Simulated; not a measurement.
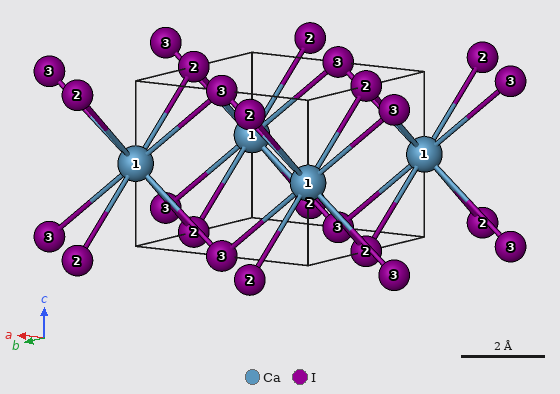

Reference structure: a symmetric starting cell of CaI2 (made from another compound by putting I in place of F). Style: ball-and-stick. Shown: the cell of the calculation, from a free direction.

All numbers below come from DFT PBEsol, scalar-relativistic, plane waves, PAW. Set-up: plane-wave cutoff 420 eV; k-point mesh 10 × 10 × 10; occupations gaussian; smearing width 0.1 eV; no spin polarisation.

Change: All lengths are scaled by −2.5 % (volume −7.4 %), the atoms keeping their fractional coordinates. No relaxation follows. The starting cell wasn't computed here and needn't be at equilibrium, so pressure and forces aren't due to the change alone.

Input file:
```yaml
crystal:
  lattice:
    - [4.8945884336, 0.0, 0.0]
    - [0.0, 4.8945884336, 0.0]
    - [0.0, 0.0, 3.9460018537]
  atoms:
    - { symbol: Ca, position: [0.0, 0.0, 0.5] }
    - { symbol: I, position: [0.0, 0.5, 0.0] }
    - { symbol: I, position: [0.5, 0.0, 0.0] }
basis:
  ecutwfc: 420
kpoints:
  mp_grid: { grid: [10, 10, 10] }
hamiltonian:
  xc: pbesol
scf:
  occupations: { method: gaussian, width: 0.1 }
output:
  forces: true
  stress: true
  eigenvalues: true
```

Question: What does the calculation give for the changed structure?

Answer: Some distances before and after: Ca–I 3.225 → 3.144 Å. The space group stays P4/mmm (No. 123). The pressure is 7.8 GPa (not all of it need come from the change, since the unchanged cell can be under pressure at this level too). The principal stresses (compression positive) are 1.9 GPa along c and 10.8 GPa across it. All forces vanish by symmetry.

The changed structure in the same view:

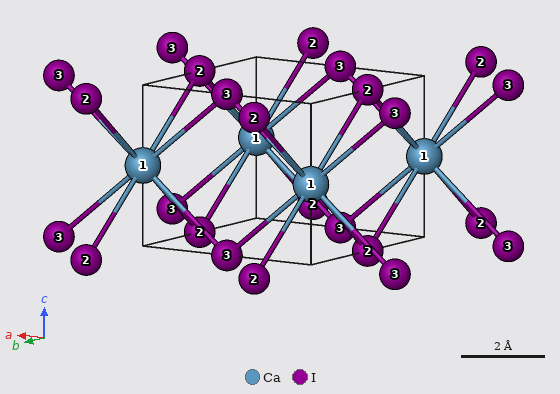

Run time: the PBEsol single point behind this (3 atoms in its input) needed 21 s of wall time on one thread (processor not recorded). The program was a development build.
